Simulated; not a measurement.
## From SiC to GeSi

System: SiC (P6₃mc, 4 atoms in the cell).
Method of the first run: DFT r2SCAN, scalar-relativistic, plane waves, PAW, no spin polarisation.
System of the second run: GeSi (P6₃mc, 4 atoms in the cell).

On the first run: The structure was made by swapping elements on the sites of another compound; it need not be a known phase. On the second run: The structure derives from a Materials Project entry. Text and figures count atoms from 1; the logs count them from 0 in places.

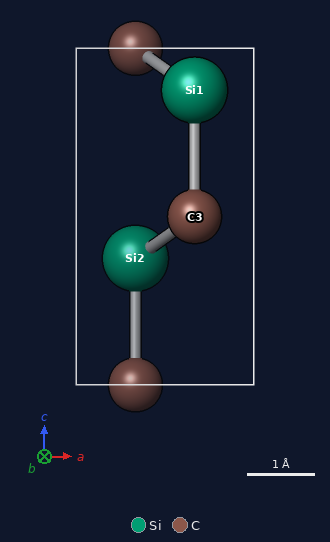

Fig. 1: The structure as given in the input (ball-and-stick view of the cell of the calculation, along the b axis; atoms are numbered from 1 in the order of the input). An atom can appear more than once, as a periodic image.

Input, the first run:
```yaml
crystal:
  lattice:
    - [3.0738350652, 0.0, 0.0]
    - [-1.5369175326, 2.6620192535, 0.0]
    - [0.0, 0.0, 5.0501552751]
  atoms:
    - { symbol: Si, position: [0.6666666667, 0.3333333333, 0.8753787859] }
    - { symbol: Si, position: [0.3333333333, 0.6666666667, 0.3753787859] }
    - { symbol: C, position: [0.6666666667, 0.3333333333, 0.4996202141] }
    - { symbol: C, position: [0.3333333333, 0.6666666667, -0.0003797859] }
basis:
  ecutwfc: 500
kpoints:
  mp_grid: { grid: [12, 12, 6] }
hamiltonian:
  xc: r2scan
scf:
  occupations: { method: gaussian, width: 0.02 }
output:
  forces: true
  stress: true
  eigenvalues: true
relax:
  adjacent_minimum: "off"
  f_tol: 0.01
  max_steps: 60
  cell: { stress_tol: 0.1 }
```

Command:
```bash
dft run input.yaml --threads 2 --pin off --max-ram 5120MiB --backend cpu --events-out ev --progress --plain --runs-dir out
```

Hardware: 2 threads of Intel Xeon (Granite Rapids), 32 GiB of memory available, shared host.

Output, shortened to warnings, some set-up lines, iterations and results (the first run):
```
Basis set: ecut = 500 eV, 1099 PW (Γ), exchange–correlation on 96×96×160 points (64 copies of the dense FFT grid, shifted against one another)
Symmetry: 12 space group operations
k-points: 76 of 864 (time reversal used)
Initial density: superposition of atomic densities (neutral atoms: chi_scale 0, normalization atom), corrected by the library's trained network
[...]
SCF iter   1: F=—  HF=-1782.561978 eV  |F-HF|=—  |Δ(HF+E_count)|=         —  Δρ=5.86e-3  dr2=9.12e-3  dr2_τ=3.91e-1  ethr=1.77e-3  ⟨swp⟩=6.0  Hψ=6366  notcnv=0
SCF iter   2: F=—  HF=-1782.651835 eV  |F-HF|=—  |Δ(HF+E_count)|=   8.99e-2  Δρ=4.02e-3  dr2=3.60e-3  dr2_τ=6.52e-5  ethr=5.70e-5  ⟨swp⟩=3.0  Hψ=2692  notcnv=0
SCF iter   3: F=—  HF=-1782.651742 eV  |F-HF|=—  |Δ(HF+E_count)|=   9.30e-5  Δρ=1.29e-3  dr2=6.26e-4  dr2_τ=1.08e-5  ethr=2.25e-5  ⟨swp⟩=2.0  Hψ=1788  notcnv=0
SCF iter   4: F=—  HF=-1782.651784 eV  |F-HF|=—  |Δ(HF+E_count)|=   4.26e-5  Δρ=1.98e-4  dr2=1.07e-5  dr2_τ=3.16e-6  ethr=3.91e-6  ⟨swp⟩=2.0  Hψ=1548  notcnv=0
SCF iter   5: F=—  HF=-1782.651782 eV  |F-HF|=—  |Δ(HF+E_count)|=   1.89e-6  Δρ=6.38e-5  dr2=9.90e-7  dr2_τ=4.04e-8  ethr=6.67e-8  ⟨swp⟩=2.0  Hψ=1472  notcnv=0
[... 14 lines ...]
SCF iter   2: F=—  HF=-1782.651826 eV  |F-HF|=—  |Δ(HF+E_count)|=   7.56e-7  Δρ=2.72e-6  dr2=1.54e-9  dr2_τ=8.71e-11  ethr=5.67e-11  ⟨swp⟩=2.2  Hψ=1579  notcnv=0
SCF iter   3: F=—  HF=-1782.651826 eV  |F-HF|=—  |Δ(HF+E_count)|=   1.15e-9  Δρ=7.09e-7  dr2=1.74e-10  dr2_τ=2.68e-11  ethr=9.64e-12  ⟨swp⟩=2.7  Hψ=1583  notcnv=0
SCF iter   4: F=-1782.651826 eV  HF=-1782.651826 eV  |F-HF|=5.23e-12  |Δ(HF+E_count)|=  2.07e-11  Δρ=1.90e-7  dr2=6.27e-12  dr2_τ=3.65e-13  ethr=1.00e-12  ⟨swp⟩=4.4  Hψ=3160  …
SCF 4 converged in 4 iterations: F = -1782.651826 eV  dr2 = 6.27e-12
relax step   4: F+E_penalty+E_count = -1782.65182570 eV  Δ(F+E_penalty+E_count) = -1.984e-6 eV  max|allowed force component| = 6.410e-3 eV/Å  Δτ_max = 0.0000 Å  P = +0.035 …
basis re-selected at this cell: Δ(F+E_penalty+E_count) = -1.984e-6 eV, ΔP = -0.000 GPa vs the last step (what re-selecting the basis moved, of the pressure what is left beyond the Pulay correction that the steps carried, after the strain that the cell walked since its last selection, with what the …
SCF converged after 4 iterations
Free energy (F): -1782.651826 eV
Harris-Foulkes:  -1782.651826 eV  (|F-HF|=5.23e-12)
Internal energy: -1782.651826 eV  (E = F + TS)
E sigma→0 (E₀):  -1782.651826 eV
Fermi energy:    10.853299 eV
--- Per-component energies (eV) ---
  E_band       = 51.196003
  E_kinetic    = 272.239536
  E_local      = -208.948439  (includes V_loc(G=0)·N_el)
  E_nonlocal   = 100.686317
  E_hartree    = 65.867815
  E_xc         = -202.788489
  E_vxc        = -237.385055  (∫ρ·V_xc dr)
  E_paw        = -1240.569999  (= ΣΔE_a)
  E_vpaw       = -18.274652  (= ΣTr[D̂ρ^β])
  E_aug_tail   = 0.000016  (compensation charges beyond the density's cutoff)
  E_vtau       = 11.142646  (kinetic-family band-sum trace: ∫τ·v_τ [+ j·A + Jᵃ·Aᵃ] dr)
  E_ewald      = -568.936169
  E_core_change = -0.202413  (= ΣΔE_core)
  E_smearing   = -0.000000  (= −TS)
  E_closure    = 0.000000  (closes the sum)
  Σ components = -1782.651826   (vs F -1782.651826, Δ=0.00e0)
--- Forces (eV/Å), atoms counted from 1 ---
  atom   1  Si    -0.00000000    -0.00000000    -0.00640815
  atom   2  Si     0.00000000     0.00000000    -0.00640815
  atom   3  C      0.00000000    -0.00000000     0.00641197
  atom   4  C      0.00000000     0.00000000     0.00641197
  max |Σ_I F_I| component: 7.62e-6 eV/Å
--- Stress (GPa, compression-positive) ---
        0.050585      -0.000000      -0.000000
        0.000000       0.050585       0.000000
       -0.000000       0.000000       0.002482
  P = ⅓ Tr σ = 0.0346 GPa (0.346 kbar)
--- Relaxed structure (3 steps of the walk, 3 accepted, 1 SCFs on fresh bases) ---
  F+E_penalty+E_count = -1782.65182570 eV   max|allowed force component| = 6.410e-3 eV/Å   (the final SCF, on the basis selected at the relaxed cell)
  cell:  # Å, volume = 41.3418 Å³
    - [3.0751584512066437, -2.4487560321187115e-20, -7.465616099902442e-22]
    - [-1.5375792256033218, 2.663165339407363, 3.732808049948255e-22]
    - [-1.2265629003867414e-21, -6.095441359619737e-34, 5.048047306313333]
  atoms:
[...]
```

For the second run the input was changed thus:
```diff
-    - [3.0738350652, 0.0, 0.0]
-    - [-1.5369175326, 2.6620192535, 0.0]
-    - [0.0, 0.0, 5.0501552751]
+    - [3.9044512986, 0.0, 0.0]
+    - [-1.9522256493, 3.3813540124, 0.0]
+    - [0.0, 0.0, 6.450783]
-    - { symbol: Si, position: [0.6666666667, 0.3333333333, 0.8753787859] }
-    - { symbol: Si, position: [0.3333333333, 0.6666666667, 0.3753787859] }
-    - { symbol: C, position: [0.6666666667, 0.3333333333, 0.4996202141] }
-    - { symbol: C, position: [0.3333333333, 0.6666666667, -0.0003797859] }
+    - { symbol: Si, position: [0.66666667, 0.33333333, 0.874607] }
+    - { symbol: Si, position: [0.33333333, 0.66666667, 0.374607] }
+    - { symbol: Ge, position: [0.66666667, 0.33333333, 0.500392] }
+    - { symbol: Ge, position: [0.33333333, 0.66666667, 0.000392] }
-  mp_grid: { grid: [12, 12, 6] }
+  mp_grid: { grid: [12, 12, 4] }
+  write_density: true
+  write_potential: true
+  elf: true
+  volumetric_format: npy
-  f_tol: 0.01
-  max_steps: 60
-  cell: { stress_tol: 0.1 }
+  f_tol: 0.005
+  max_steps: 80
+  cell: { stress_tol: 0.05 }
```

Predict how the results change.

The total energies belong to different systems, so their difference says nothing on which is more stable or more accurate. The gap on the mesh goes from 2.65 to 0.66 eV. The volume per atom goes from 10.34 to 21.30 Å³. The SCF takes 20 iterations over all geometry steps against 16. The irreducible k-points go from 76 to 57. On the same kind of shared host the second run took about 2.7 times as long.

Output, shortened to warnings, some set-up lines, iterations and results (the second run):
```
Basis set: ecut = 500 eV, 2153 PW (Γ), exchange–correlation on 120×120×192 points (64 copies of the dense FFT grid, shifted against one another)
Symmetry: 12 space group operations
k-points: 57 of 576 (time reversal used)
Initial density: superposition of atomic densities (neutral atoms: chi_scale 0, normalization atom), corrected by the library's trained network
[...]
SCF iter   1: F=—  HF=-9883.817068 eV  |F-HF|=—  |Δ(HF+E_count)|=         —  Δρ=5.62e-3  dr2=2.56e-2  dr2_τ=1.58e-2  ethr=1.77e-3  ⟨swp⟩=6.4  Hψ=6149  notcnv=0
SCF iter   2: F=—  HF=-9883.836357 eV  |F-HF|=—  |Δ(HF+E_count)|=   1.93e-2  Δρ=2.16e-3  dr2=3.68e-3  dr2_τ=4.32e-5  ethr=7.12e-5  ⟨swp⟩=3.0  Hψ=3126  notcnv=0
SCF iter   3: F=—  HF=-9883.835633 eV  |F-HF|=—  |Δ(HF+E_count)|=   7.24e-4  Δρ=1.35e-3  dr2=1.22e-3  dr2_τ=9.93e-6  ethr=1.02e-5  ⟨swp⟩=2.1  Hψ=1851  notcnv=0
SCF iter   4: F=—  HF=-9883.835473 eV  |F-HF|=—  |Δ(HF+E_count)|=   1.61e-4  Δρ=2.02e-4  dr2=2.29e-5  dr2_τ=1.72e-7  ethr=3.39e-6  ⟨swp⟩=2.0  Hψ=1643  notcnv=0
SCF iter   5: F=—  HF=-9883.835475 eV  |F-HF|=—  |Δ(HF+E_count)|=   1.85e-6  Δρ=3.98e-5  dr2=1.23e-6  dr2_τ=1.14e-8  ethr=6.37e-8  ⟨swp⟩=2.0  Hψ=2217  notcnv=0
[... 18 lines ...]
SCF iter   3: F=—  HF=-9883.835511 eV  |F-HF|=—  |Δ(HF+E_count)|=  8.15e-10  Δρ=8.50e-7  dr2=6.29e-10  dr2_τ=7.48e-12  ethr=9.54e-12  ⟨swp⟩=2.1  Hψ=2238  notcnv=0
SCF iter   4: F=—  HF=-9883.835511 eV  |F-HF|=—  |Δ(HF+E_count)|=  1.78e-10  Δρ=2.32e-7  dr2=5.75e-11  dr2_τ=5.13e-13  ethr=1.75e-12  ⟨swp⟩=2.0  Hψ=2276  notcnv=0
SCF iter   5: F=-9883.835511 eV  HF=-9883.835511 eV  |F-HF|=1.27e-11  |Δ(HF+E_count)|=  9.09e-12  Δρ=8.89e-8  dr2=4.01e-12  dr2_τ=1.22e-13  ethr=1.00e-12  ⟨swp⟩=6.0  Hψ=5779  …
SCF 4 converged in 5 iterations: F = -9883.835511 eV  dr2 = 4.01e-12
relax step   4: F+E_penalty+E_count = -9883.83551085 eV  Δ(F+E_penalty+E_count) = -7.819e-6 eV  max|allowed force component| = 1.380e-3 eV/Å  Δτ_max = 0.0000 Å  P = -0.005 …
basis re-selected at this cell: Δ(F+E_penalty+E_count) = -7.819e-6 eV, ΔP = +0.000 GPa vs the last step (what re-selecting the basis moved, of the pressure what is left beyond the Pulay correction that the steps carried, after the strain that the cell walked since its last selection, with what the …
SCF converged after 5 iterations
Free energy (F): -9883.835511 eV
Harris-Foulkes:  -9883.835511 eV  (|F-HF|=1.27e-11)
Internal energy: -9883.835511 eV  (E = F + TS)
E sigma→0 (E₀):  -9883.835511 eV
Fermi energy:    7.901566 eV
--- Per-component energies (eV) ---
  E_band       = -322.883612
  E_kinetic    = 303.067608
  E_local      = -5305.629483  (includes V_loc(G=0)·N_el)
  E_nonlocal   = 890.624536
  E_hartree    = 2335.544057
  E_xc         = -241.394124
  E_vxc        = -235.558735  (∫ρ·V_xc dr)
  E_paw        = -5108.011675  (= ΣΔE_a)
  E_vpaw       = -657.989023  (= ΣTr[D̂ρ^β])
  E_aug_tail   = 0.000037  (compensation charges beyond the density's cutoff)
  E_vtau       = 11.513199  (kinetic-family band-sum trace: ∫τ·v_τ [+ j·A + Jᵃ·Aᵃ] dr)
  E_ewald      = -2755.712069
  E_core_change = -2.324397  (= ΣΔE_core)
  E_smearing   = -0.000000  (= −TS)
  E_closure    = 0.000000  (closes the sum)
  Σ components = -9883.835511   (vs F -9883.835511, Δ=0.00e0)
--- Forces (eV/Å), atoms counted from 1 ---
  atom   1  Si     0.00000000     0.00000000     0.00138025
  atom   2  Si     0.00000000    -0.00000000     0.00138025
  atom   3  Ge    -0.00000000     0.00000000    -0.00138069
  atom   4  Ge     0.00000000    -0.00000000    -0.00138069
  max |Σ_I F_I| component: 8.85e-7 eV/Å
--- Stress (GPa, compression-positive) ---
       -0.010816       0.000000       0.000000
       -0.000000      -0.010816       0.000000
        0.000000       0.000000       0.007173
  P = ⅓ Tr σ = -0.0048 GPa (-0.048 kbar)
--- Relaxed structure (3 steps of the walk, 3 accepted, 1 SCFs on fresh bases) ---
  F+E_penalty+E_count = -9883.83551085 eV   max|allowed force component| = 1.380e-3 eV/Å   (the final SCF, on the basis selected at the relaxed cell)
  cell:  # Å, volume = 85.2004 Å³
    - [3.9043776430343615, 0.0, 1.9227905984519096e-34]
    - [-1.9521888215171808, 3.3812902248357672, -9.613952992259548e-35]
    - [4.000364508226395e-34, 0.0, 6.453679668785599]
  atoms:
[...]
```

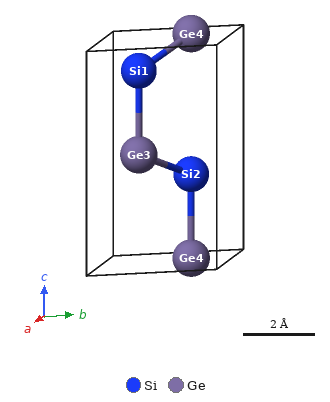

Fig. 2: The input structure of the second run (ball-and-stick view of the cell of the calculation, seen slightly off an axis; atoms are numbered from 1 in the order of the input). An atom can appear more than once, as a periodic image.

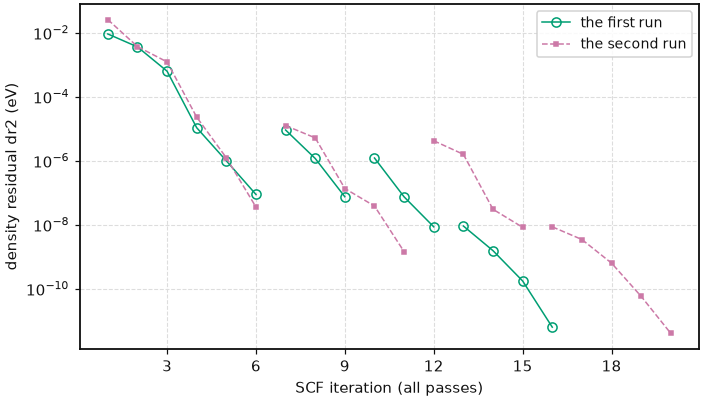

Fig. 3: Convergence of the two runs: density residual dr2 against the SCF iteration. A break in a curve parts two SCF passes. The first run takes 16 iterations in all, and the second run takes 20.

The two runs side by side:

| quantity | the first run | the second run |
| --- | --- | --- |
| outcome | converged | converged |
| free energy per atom (eV) | −445.6630 | −2470.9589 |
| gap on the mesh (eV) | 2.65 | 0.66 |
| pressure (GPa) | 0.03 | 0.00 |
| volume per atom (Å³) | 10.34 | 21.30 |
| largest force (eV/Å) | 0.006 | 0.001 |
| SCF iterations | 16 | 20 |
| irreducible k-points | 76 | 57 |
| wall time (shared host) | 7.8 s | 21 s |
